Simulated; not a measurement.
TiAl

Input file:

```
crystal:
  lattice:
    - [2.809174596, 0.0, 0.0]
    - [0.0, 3.0405369532, 0.0]
    - [0.0, 0.0, 3.1563759506]
  atoms:
    - { symbol: Ti, position: [0.0, 0.0, 0.0] }
    - { symbol: Al, position: [0.5, 0.5, 0.5] }
basis:
  ecutwfc: 520.0
kpoints:
  mp_grid: { grid: [14, 14, 14] }
hamiltonian:
  xc: pbesol
scf:
  occupations: { method: gaussian, width: 0.15 }
output:
  forces: true
  stress: true
  eigenvalues: true
  write_density: true
  write_potential: true
  elf: true
  volumetric_format: npy
```

Command:

```sh
dft run input.yaml --threads 1 --pin off --max-ram 2048MiB --backend cpu --events-out ev --progress --plain --runs-dir out
```

Below, planes, directions and counts refer to the conventional cell (a = 2.81 Å, b = 3.04 Å, c = 3.16 Å, α = 90.00°, β = 90.00°, γ = 90.00°).

Space group Pmmm; a structure from a database of computed crystals, not necessarily the ambient phase; changed on purpose from its base cell (normal strain along x -0.1100, normal strain along y -0.0367); computed pressure about 25 GPa in this cell; computed without spin polarisation.

Computed with an electronic-structure code, DFT PBEsol, scalar-relativistic, plane waves, PAW.

In a PAW calculation such maps are meaningful between the atoms, not at the nuclei.

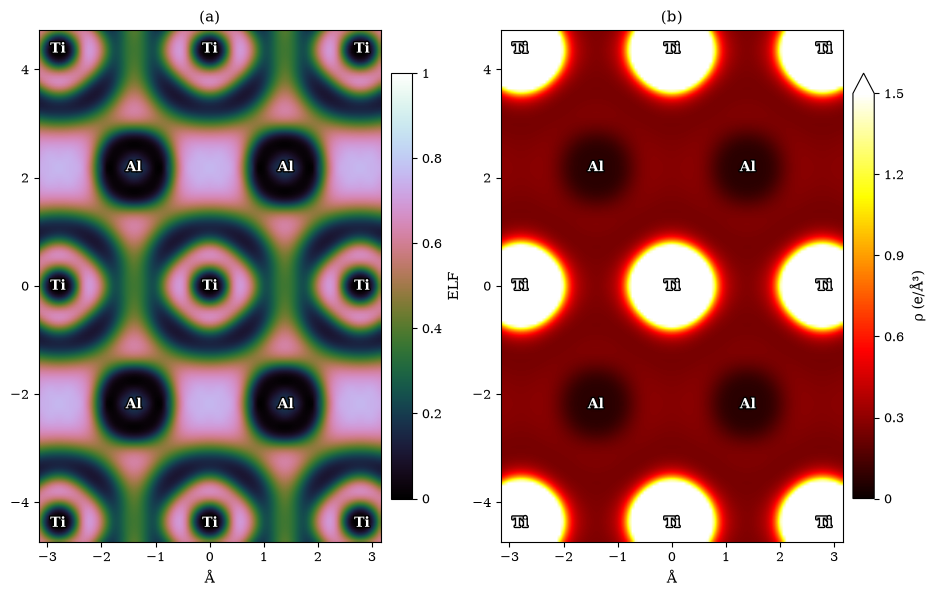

Figure 1. (a) ELF; (b) valence electron density on the (011) plane of the conventional cell.

**What does the map show?**

- The section cuts through Ti and Al sites.
- Ti–Al (2.60 Å): the density is about 0.25 e/Å³ at the midpoint; the ELF is about 0.25 at the midpoint (no shared electron pair shows on this line).
- Ti–Ti (2.81 Å): ρ is about 0.27 e/Å³ halfway; the ELF is about 0.35 at the midpoint.
- Al–Al (2.81 Å): ρ at the midpoint is about 0.28 e/Å³; the ELF peaks at about 0.75 between the atoms.
- Between the atoms the lowest density in this plane is 0.25 e/Å³.
- The features right at Ti lie inside the PAW spheres, where the map follows smoothed inner orbitals and isn't to be read closely.

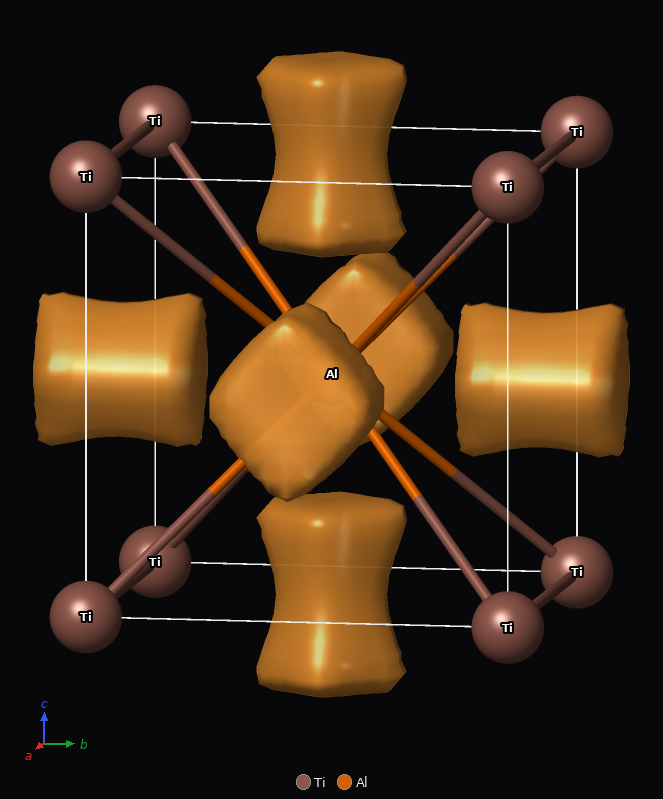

Figure 2. Isosurface of the electron localisation function at 0.65 (orange), seen slightly off an axis. Core shells and regions of very low density are left out. Sticks mark near contacts.

**Identify the bonds, lone pairs and shells in this picture.**

The ELF exceeds this value in one region between bonded Al–Al atoms and two pockets between the atoms, centred on no nucleus (multi-centre or interstitial), counted in one cell of 2 atoms. Any copies at cell faces, edges or corners count once.

**Metal or insulator at this level of theory?**

It has no gap at the Fermi level in this calculation.

Timing: a run of the PBEsol single point behind this (2 atoms in its input) took 14 s (wall time) on one thread of Arm Neoverse V2, with a peak memory of 0.46 GiB. The host was shared, and the program was a development build.
